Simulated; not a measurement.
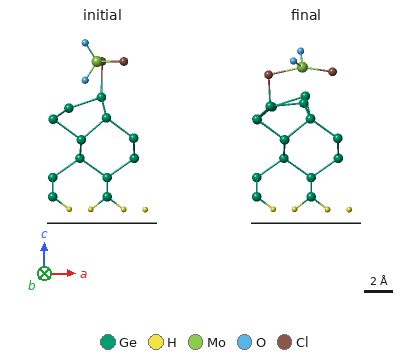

The structure of a slab of composition Ge24MoH8Cl2O2 (cut from the Fd-3m phase) before (left) and after (right) a constrained relaxation, at one scale.

A ball-and-stick model of the cell of the calculation, outlined in the plane, without the vacuum (origin shifted), seen along the b axis.

Case: 1 MoO2Cl2 a cell, flat, over a hollow Ge-Ge site. The slab is the (1 0 0) face of Ge with MoO2Cl2 on it. 12 atoms are held fixed.

All numbers below come from DFT PBE+D3(BJ), scalar-relativistic, plane waves, PAW. Settings: plane-wave cutoff 420 eV; k-point mesh 3 × 3 × 1; occupations gaussian; smearing width 0.1 eV; no spin polarisation; dipole correction; atoms relaxed in a fixed cell; force threshold 0.04 eV/Å; at most 100 steps.

Q: Summarise the run.

A: Over 33 accepted moves (35 points after the start) the energy falls by 1.723 eV per cell of the calculation. The largest force component left free by the constraints goes from 1.9 to 0.035 eV/Å. The line search rejected the trial step at point 32 of the run, counted from 0. 1 step only repeated the SCF at the same geometry. A Cl atom moves most: 2.97 Å at 71° to the normal (−c side). Largest moves by element: Cl 2.97 Å, O 2.93 Å, Mo 1.19 Å, Ge 0.45 Å, H 0.02 Å. The lattice vectors keep their values. Among the contacts that change: Cl–Ge 4.282 → 2.339 Å, Cl–Ge 2.726 → 3.351 Å, Ge–Mo 3.102 → 2.704 Å, Cl–Mo 2.260 → 2.655 Å. New near contacts form, among them: Cl–Ge (4.28 → 2.34 Å). Among the angles between lasting bonds that change: Cl–Mo–Cl 109.5° → 158.4°, O–Mo–Cl 109.5° → 83.9°, O–Mo–Cl 109.5° → 85.0°. Cost: 43 min on 8 threads of Arm Neoverse V1, with other jobs on the host, peak memory 8.5 GiB.

Limits of the set-up: the periodic images lie only 8.1 Å apart, so the values are limited by the cell's size.
